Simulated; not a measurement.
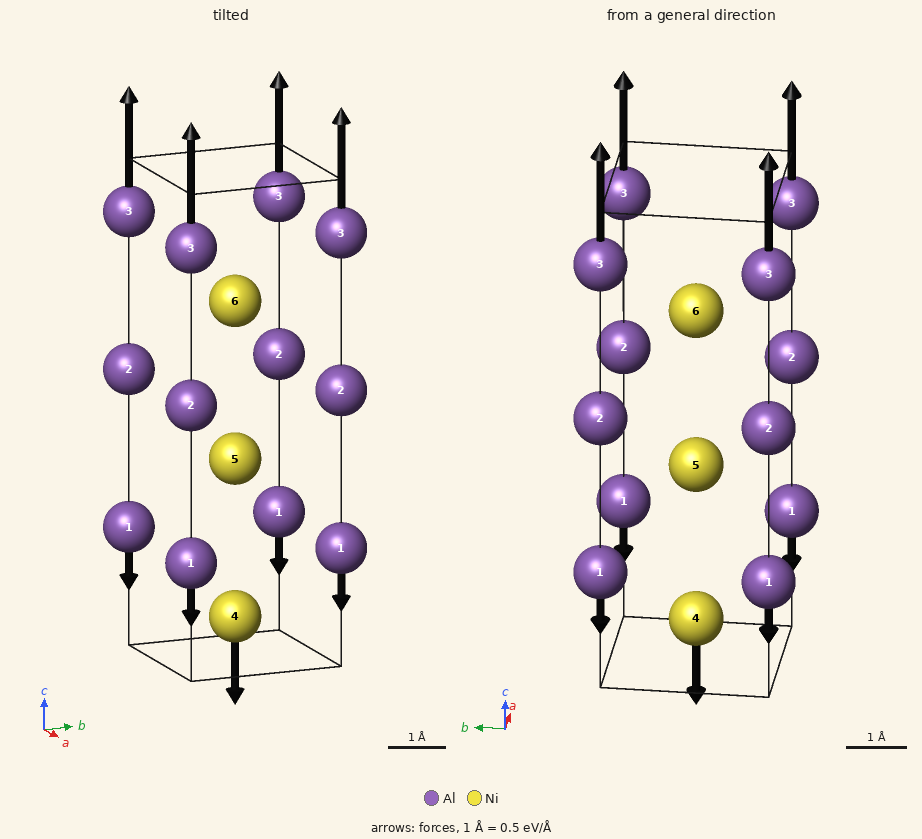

The crystal in a spheres-only representation, seen slightly off an axis and from a general direction. The parallelepiped is the simulation cell. The arrows are the computed forces on the atoms.

System: AlNi. Results below were computed with an electronic-structure code, DFT PBEsol, scalar-relativistic, plane waves, PAW; the settings were 420 eV cutoff, k-points on a 20×20×7 grid, Gaussian smearing of 0.15 eV, no spin polarisation (a spin-restricted run, not always the ground state).

Q: Is the structure at a minimum of the energy?

A: No. The atoms still feel forces of up to about 0.93 eV/Å, far above a usual threshold of 0.01 to 0.03 eV/Å.

Q: Find the atom with the largest force.

A: Al3, about 0.93 eV/Å.

Its origin is a structure as deposited in the Crystallography Open Database. The crystal was then opened or pressed together across a cut. It was run through an electronic-structure code as a DFT input.

The PBEsol single point behind this (6 atoms in its input) took 20 s of wall time on 2 threads of Intel Xeon Platinum 8375C (Ice Lake), with a peak memory of 0.79 GiB. The host was shared with other jobs. The program was a development build.
